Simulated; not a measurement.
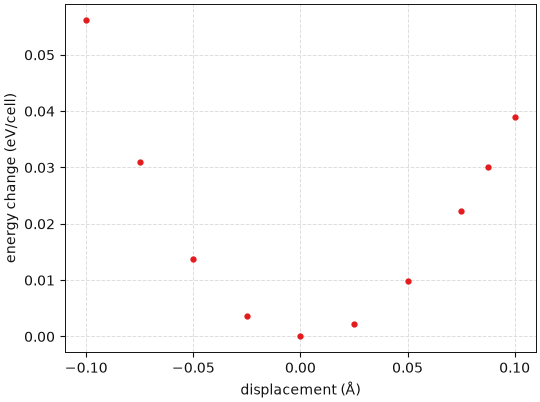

The picture above shows the energy change against displacement for MgSe, space group P6_3mc (No. 186).

Structure:
```xyz
4
Lattice="4.2215 0.0000 0.0000 -2.1107 3.6559 0.0000 0.0000 0.0000 6.8167" Properties=species:S:1:pos:R:3 pbc="T T T"
Mg    2.1107    1.2186    3.3969
Mg    0.0000    2.4373    6.8052
Se    2.1107    1.2186    5.9761
Se    0.0000    2.4373    2.5678
```

How it was computed, with an electronic-structure code: all atoms of one element of a crystal moved along a line, all else fixed, by plane-wave density functional theory with PAW datasets, free energies less that of the undisturbed cell, pressure positive in compression; scalar-relativistic. Level: PBE, no spin polarisation.

- wave cutoff: 420 eV
- k mesh: 6×6×4
- occupations: Gaussian
- smearing width: 0.05 eV
- k shift: (0, 0, 0) (mesh steps)
- start: as given
- moved element: Se
- direction: (0, 0, 1) (Cartesian unit vector)

From this curve and the settings, what does the calculation give for the force along the direction (sum over moved atoms), pressure and gap on the k mesh at the same points?

The force along the direction (sum over moved atoms) falls from 1.18 eV/Å at displacement −0.1000 Å to −0.74 eV/Å at 0.1000 Å, and changes sign near 0.002 Å. The pressure goes from 1.354 GPa at displacement −0.1000 Å to 1.246 GPa at 0.1000 Å, not monotonically, with a low of 1.126 GPa at 0.0000 Å. The gap on the k mesh stays open and runs from 2.652 eV at displacement −0.1000 Å to 2.524 eV at 0.1000 Å, with its largest value, 2.702 eV, at −0.0250 Å.

```tsv
displacement (Å)	force along the direction (sum over moved atoms) (eV/Å)	pressure (GPa)	gap on the k mesh (eV)
-0.1000	1.18	1.354	2.652
-0.0750	0.85	1.257	2.670
-0.0500	0.54	1.188	2.689
-0.0250	0.27	1.145	2.702
0.0000	0.02	1.126	2.666
0.0250	-0.20	1.129	2.630
0.0500	-0.40	1.151	2.595
0.0750	-0.58	1.191	2.559
0.0875	-0.66	1.217	2.542
0.1000	-0.74	1.246	2.524
```

Note: reference crystal is not relaxed.

Run times: 10 of the runs behind this (PBE single point; inputs of 4 atoms) took 2.5 to 2.6 s of wall time each (median 2.6 s), on one thread (processor not recorded). The program was a development build.
